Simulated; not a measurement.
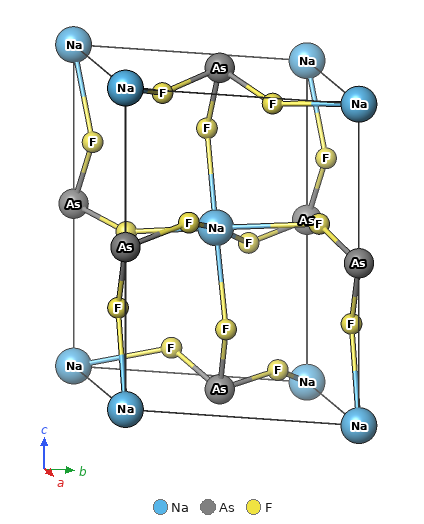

Ball-and-stick drawing of the structure, looking slightly off an axis. The parallelepiped is the unit cell.

Cell constants: a = 5.13 Å, b = 5.59 Å, c = 7.59 Å, α = 96.65°, β = 90.00°, γ = 90.00°.

The composition is NaAsF6.

Q: What is the coordination of Na?

A: Six F in a distorted octahedral arrangement at about 2.1 to 2.5 Å.

Q: Is the bonded network molecular, chain-like, layered or three-dimensional?

A: With all bonds counted the structure is a three-dimensional framework. Leaving out the bonds to Na, what remains is separate AsF6 groups.

The initial geometry was a structure listed in the Materials Project. The cell is a frame of a molecular-dynamics run on it. It was the input of a calculation with the program.

At this level of theory the cell isn't at rest (force components up to 2.1 eV/Å), so its distances can differ from those at equilibrium, the more so the softer the solid.
